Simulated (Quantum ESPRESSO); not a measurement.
SnS: single-point calculation

- system: SnS (P1, 2 atoms in the cell)
- method: Kohn-Sham DFT of a periodic cell, PBEsol, PseudoDojo 0.4.1 SR PBEsol standard, no spin polarisation (Quantum ESPRESSO 7.5)

The structure derives from a Materials Project entry.

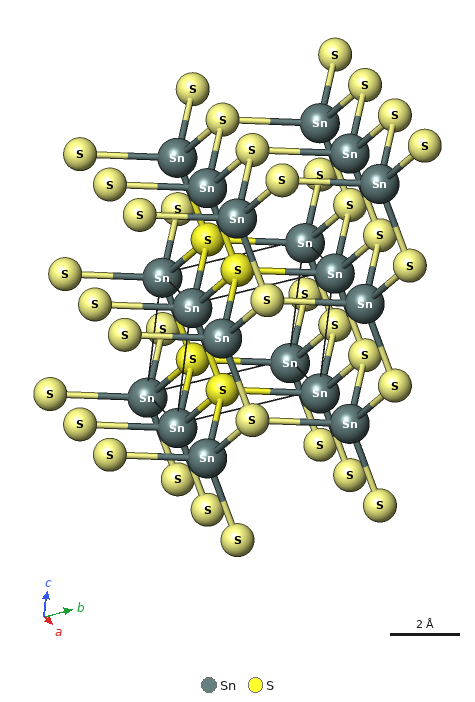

Figure 1. The structure (ball-and-stick view of the cell of the calculation, repeated 2 × 1 × 2, seen slightly off an axis; neighbours outside the cell are drawn fainter). An atom can appear more than once, as a periodic image. Near neighbours in the periodic cell (some may lie outside the picture): Sn has 4 S at 2.63 to 2.99 Å; S has 4 Sn at 2.63 to 2.99 Å.

The input:
```
&CONTROL
  calculation = 'scf'
  prefix = 'pwscf'
  outdir = './tmp'
  pseudo_dir = './pseudo'
  tprnfor = .true.
  tstress = .true.
  disk_io = 'nowf'
/
&SYSTEM
  ibrav = 0
  nat = 2
  ntyp = 2
  ecutwfc = 58
  nbnd = 16
  occupations = 'smearing'
  smearing = 'mv'
  degauss = 0.00367493
/
&ELECTRONS
  conv_thr = 4d-10
  electron_maxstep = 120
  mixing_beta = 0.5
/
ATOMIC_SPECIES
Sn   118.7100 Sn.upf
S     32.0600 S.upf
CELL_PARAMETERS angstrom
   0.0000000000    3.2651420000    3.2651420000
   3.2651420000    0.0000000000    3.2651420000
   3.2651420000    3.2651420000    0.0000000000
ATOMIC_POSITIONS crystal
Sn     0.0236170000    0.0037460000   -0.0291090000
S      0.2322810000    0.2458680000    0.2728440000
K_POINTS automatic
6 6 6 0 0 0
```

Run on 1 thread of Arm Neoverse V2, 24 GiB of memory available, shared host.

Launched with:
```bash
OMP_NUM_THREADS=1 pw.x -in pw.in > pw.out
```

What the program printed:
```
This program is part of the open-source Quantum ESPRESSO suite
     for quantum simulation of materials; please cite
         "P. Giannozzi et al., J. Phys.:Condens. Matter 21 395502 (2009);
         "P. Giannozzi et al., J. Phys.:Condens. Matter 29 465901 (2017);
         "P. Giannozzi et al., J. Chem. Phys. 152 154105 (2020);
          URL
     in publications or presentations arising from this work. More details at

     G-vector sticks info
     --------------------
     sticks:   dense  smooth     PW     G-vecs:    dense   smooth      PW
     Sum        1213    1213    361                27941    27941    4477

     Using Slab Decomposition

     bravais-lattice index     =            0
     lattice parameter (alat)  =       8.7260  a.u.
     unit-cell volume          =     469.8214 (a.u.)^3
     number of atoms/cell      =            2
     number of atomic types    =            2
     number of electrons       =        20.00
     number of Kohn-Sham states=           16
     kinetic-energy cutoff     =      58.0000  Ry
     charge density cutoff     =     232.0000  Ry
     scf convergence threshold =      4.0E-10
     mixing beta               =       0.5000
     number of iterations used =            8  plain     mixing
     Exchange-correlation= PBESOL
                           (   1   4  10   8   0   0   0)

     celldm(1)=   8.726015  celldm(2)=   0.000000  celldm(3)=   0.000000
     celldm(4)=   0.000000  celldm(5)=   0.000000  celldm(6)=   0.000000

     crystal axes: (cart. coord. in units of alat)
               a(1) = (   0.000000   0.707107   0.707107 )
               a(2) = (   0.707107   0.000000   0.707107 )
               a(3) = (   0.707107   0.707107   0.000000 )

     reciprocal axes: (cart. coord. in units 2 pi/alat)
               b(1) = ( -0.707107  0.707107  0.707107 )
               b(2) = (  0.707107 -0.707107  0.707107 )
               b(3) = (  0.707107  0.707107 -0.707107 )

     PseudoPot. # 1 for Sn read from file:
     Sn.upf
     Pseudo is Norm-conserving + core correction, Zval = 14.0
     Generated using ONCVPSP code by D. R. Hamann
     Using radial grid of 1628 points,  6 beta functions with:
                l(1) =   0
                l(2) =   0
                l(3) =   1
                l(4) =   1
                l(5) =   2
                l(6) =   2

     PseudoPot. # 2 for S  read from file:
     S.upf
     Pseudo is Norm-conserving + core correction, Zval =  6.0
     Generated using ONCVPSP code by D. R. Hamann
     Using radial grid of 1146 points,  6 beta functions with:
                l(1) =   0
                l(2) =   0
                l(3) =   1
                l(4) =   1
                l(5) =   2
                l(6) =   2

     atomic species   valence    mass     pseudopotential
     Sn               14.00   118.71000     Sn( 1.00)
     S                 6.00    32.06000     S ( 1.00)

     No symmetry found

   Cartesian axes

     site n.     atom                  positions (alat units)
         1        Sn     tau(   1) = (  -0.0179343  -0.0038834   0.0193486  )
         2        S      tau(   2) = (   0.3667848   0.3571773   0.3381024  )

     number of k points=   112  Marzari-Vanderbilt smearing, width (Ry)=  0.0037

     Number of k-points >= 100: set verbosity='high' to print them.

     Dense  grid:    27941 G-vectors     FFT dimensions: (  45,  45,  45)

     Initial potential from superposition of free atoms

     starting charge      19.9986, renormalised to      20.0000
     Starting wfcs are   13 randomized atomic wfcs +    3 random wfcs

     Self-consistent Calculation

     iteration #  1     ecut=    58.00 Ry     beta= 0.50
     Davidson diagonalization with overlap
     ethr =  1.00E-02,  avg # of iterations =  5.8

     Threshold (ethr) on eigenvalues was too large:
     Diagonalizing with lowered threshold

     Davidson diagonalization with overlap
     ethr =  7.31E-04,  avg # of iterations =  1.3

     total energy              =    -179.25231097 Ry
     estimated scf accuracy    <       0.14277014 Ry

     iteration #  2     ecut=    58.00 Ry     beta= 0.50
     Davidson diagonalization with overlap
     ethr =  7.14E-04,  avg # of iterations =  2.0

     total energy              =    -179.28974174 Ry
     estimated scf accuracy    <       0.03797047 Ry

     iteration #  3     ecut=    58.00 Ry     beta= 0.50
     Davidson diagonalization with overlap
     ethr =  1.90E-04,  avg # of iterations =  2.1

     WARNING: integrated charge=    20.00004795, expected=    20.00000000

     total energy              =    -179.29709513 Ry
     estimated scf accuracy    <       0.00146970 Ry

     iteration #  4     ecut=    58.00 Ry     beta= 0.50
     Davidson diagonalization with overlap
     ethr =  7.35E-06,  avg # of iterations =  6.0

     WARNING: integrated charge=    20.00011564, expected=    20.00000000

     total energy              =    -179.29716708 Ry
     estimated scf accuracy    <       0.00004761 Ry

     iteration #  5     ecut=    58.00 Ry     beta= 0.50
     Davidson diagonalization with overlap
     ethr =  2.38E-07,  avg # of iterations =  2.0

     WARNING: integrated charge=    20.00011957, expected=    20.00000000

     total energy              =    -179.29720408 Ry
     estimated scf accuracy    <       0.00000188 Ry

     iteration #  6     ecut=    58.00 Ry     beta= 0.50
     Davidson diagonalization with overlap
     ethr =  9.38E-09,  avg # of iterations =  2.3

     WARNING: integrated charge=    20.00011479, expected=    20.00000000

     total energy              =    -179.29720866 Ry
     estimated scf accuracy    <       0.00000019 Ry

     iteration #  7     ecut=    58.00 Ry     beta= 0.50
     Davidson diagonalization with overlap
     ethr =  9.27E-10,  avg # of iterations =  2.4

     WARNING: integrated charge=    20.00011122, expected=    20.00000000

     total energy              =    -179.29720903 Ry
     estimated scf accuracy    <       0.00000001 Ry

     iteration #  8     ecut=    58.00 Ry     beta= 0.50
     Davidson diagonalization with overlap
     ethr =  7.14E-11,  avg # of iterations =  2.9

     WARNING: integrated charge=    20.00010973, expected=    20.00000000

     total energy              =    -179.29720923 Ry
     estimated scf accuracy    <          2.3E-09 Ry

     iteration #  9     ecut=    58.00 Ry     beta= 0.50
     Davidson diagonalization with overlap
     ethr =  1.17E-11,  avg # of iterations =  2.0

     End of self-consistent calculation

     Number of k-points >= 100: set verbosity='high' to print the bands.

     the Fermi energy is     4.8171 ev

     WARNING: integrated charge=    20.00010842, expected=    20.00000000

!    total energy              =    -179.29720928 Ry
     estimated scf accuracy    <          2.4E-10 Ry
     smearing contrib. (-TS)   =       0.00000030 Ry
     internal energy E=F+TS    =    -179.29720959 Ry

     The total energy is F=E-TS. E is the sum of the following terms:
     one-electron contribution =     -83.30917802 Ry
     hartree contribution      =      50.73958456 Ry
     xc contribution           =     -49.75519546 Ry
     ewald contribution        =     -96.97242065 Ry

     convergence has been achieved in   9 iterations

     Forces acting on atoms (cartesian axes, Ry/au):

     atom    1 type  1   force =     0.01153184    0.00526429   -0.01284583
     atom    2 type  2   force =    -0.01153184   -0.00526429    0.01284583

     Total force =     0.025523     Total SCF correction =     0.000006

     Computing stress (Cartesian axis) and pressure

          total   stress  (Ry/bohr**3)                   (kbar)     P=      -46.87
  -0.00031960   0.00005464  -0.00001331          -47.02        8.04       -1.96
   0.00005464  -0.00031550  -0.00004915            8.04      -46.41       -7.23
  -0.00001331  -0.00004915  -0.00032078           -1.96       -7.23      -47.19

=------------------------------------------------------------------------------=
   JOB DONE.
=------------------------------------------------------------------------------=
```

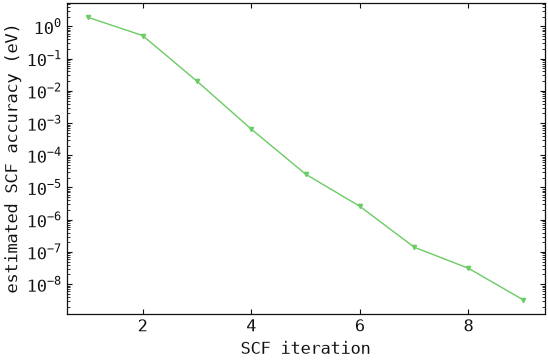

Figure 2. Convergence of the self-consistent field: estimated SCF accuracy against the iteration. The field takes 9 iterations in all.

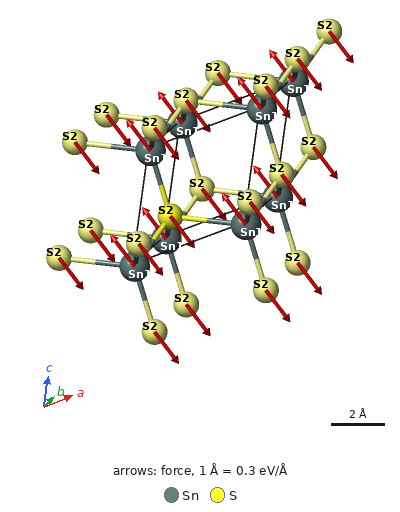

Figure 3. Forces on the atoms as red arrows (ball-and-stick view of the cell of the calculation, seen slightly off an axis; neighbours outside the cell are drawn fainter; atoms are numbered from 1 in the order of the input). The largest act on Sn1 (0.46 eV/Å); S2 (0.46 eV/Å). The geometry is not a stationary point of this energy.

Key numbers:

```json
{"quantity": "outcome", "value": "converged"}
{"quantity": "space group (tolerance 0.01 Å)", "value": "P1 (1)"}
{"quantity": "electrons treated", "value": "20"}
{"quantity": "free energy", "value": "−2439.4628 eV"}
{"quantity": "Fermi energy", "value": "4.817 eV"}
{"quantity": "gap on the k-point mesh", "value": "0.22 eV"}
{"quantity": "pressure", "value": "−4.69 GPa"}
{"quantity": "largest force (length of the vector)", "value": "0.464 eV/Å"}
{"quantity": "wall time", "value": "97 s"}
{"quantity": "peak memory", "value": "0.14 GiB"}
```
